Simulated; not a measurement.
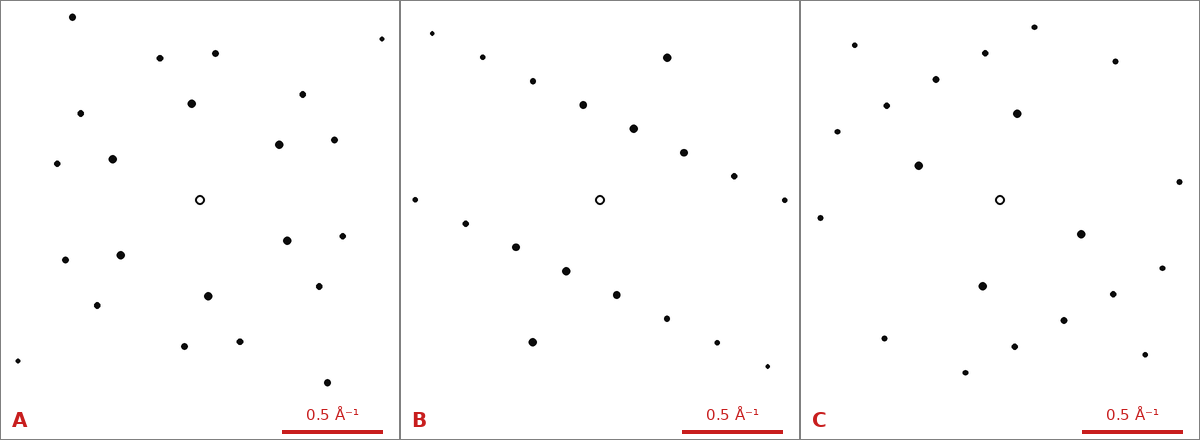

Simulated selected-area electron diffraction patterns (200 kV, kinematic approximation, thin crystal, B = 0.5 Å² for all atoms).

All three come from W, space group Pm-3n (No. 223), a = 5.08 Å. Structure: the end point of a relaxation with the program, DFT, PBE, plane waves (420 eV) with PAW, scalar-relativistic.

Question: Assign the zone axes [110], [111], [211] to A, B and C.

Answer: A is [111]: hexagonal net of 0 -1 1 (itself too weak to see) at d = 3.59 Å and 1 -1 0 (itself too weak to see) at d = 3.59 Å, at 60.0°. B is [110]: rectangular net of 1 -1 0 (itself too weak to see) at d = 3.59 Å and 0 0 2 at d = 2.54 Å, at 90.0°. C is [211]: rectangular net of 0 1 -1 (itself too weak to see) at d = 3.59 Å and -1 1 1 (itself extinct) at d = 2.93 Å, at 90.0°.

The PBE relaxation behind this (8 atoms in its input) needed 18 s of wall time on 2 threads (processor not recorded). The program was a development build.
